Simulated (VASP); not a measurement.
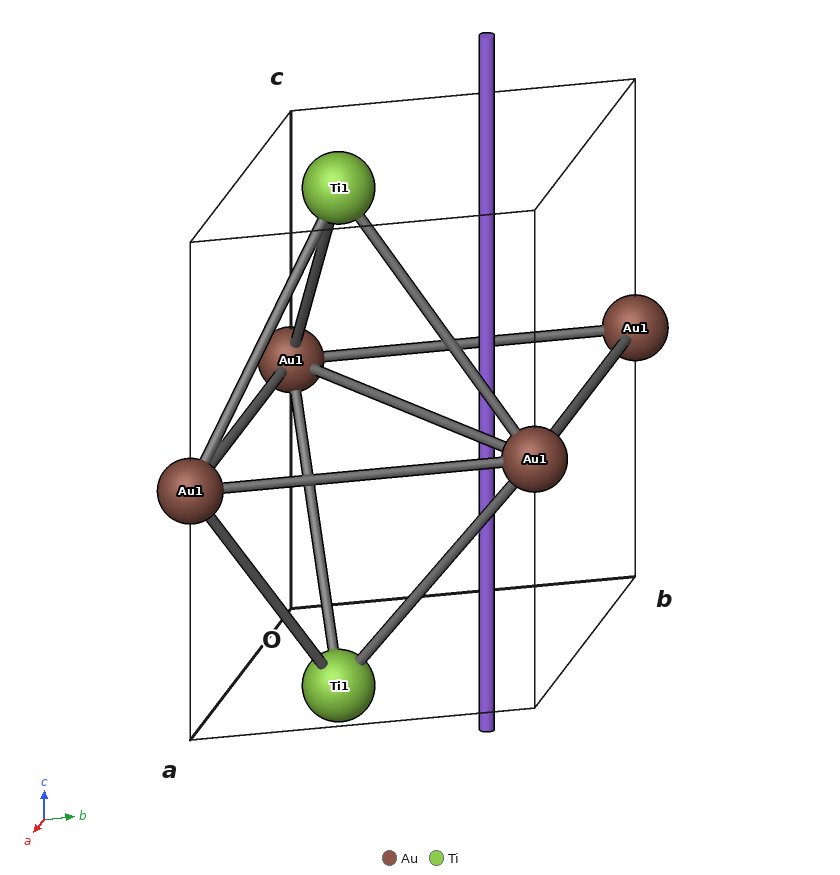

The coloured rod is the axis of a symmetry operation of the crystal. Crystal: TiAu, a cell listed in the Materials Project, as set up for an electronic-structure calculation. All values are computed from the atomic coordinates in the standard setting (tolerance 0.002 Å).

a = 2.986 Å, b = 2.986 Å, c = 4.554 Å, α = 90.00°, β = 90.00°, γ = 120.00°.

```tsv
atom	x	y	z
Au1	0.0000	0.0000	0.5000
Ti1	0.6667	0.3333	0.0000
```

Take the operation x, y, z → −x+y, −x+1, z.

> What kind of operation is it, and where does it lie?

It is a 3-fold rotation, about the line along [0 0 1] through (1/3, 2/3, 1/2).

> Onto which atom does it carry each atom (up to whole multiples of a, b and c)?

Au1 → Au1, Ti1 → Ti1.

Timing: the PBE single point behind this (2 atoms in its input) took 46 s (wall time) on one MPI rank of Intel Xeon Platinum 8259CL (Skylake/Cascade Lake). Command: `mpirun -np 1 vasp_std > vasp.out`. The host was shared with other jobs, which can slow a run.
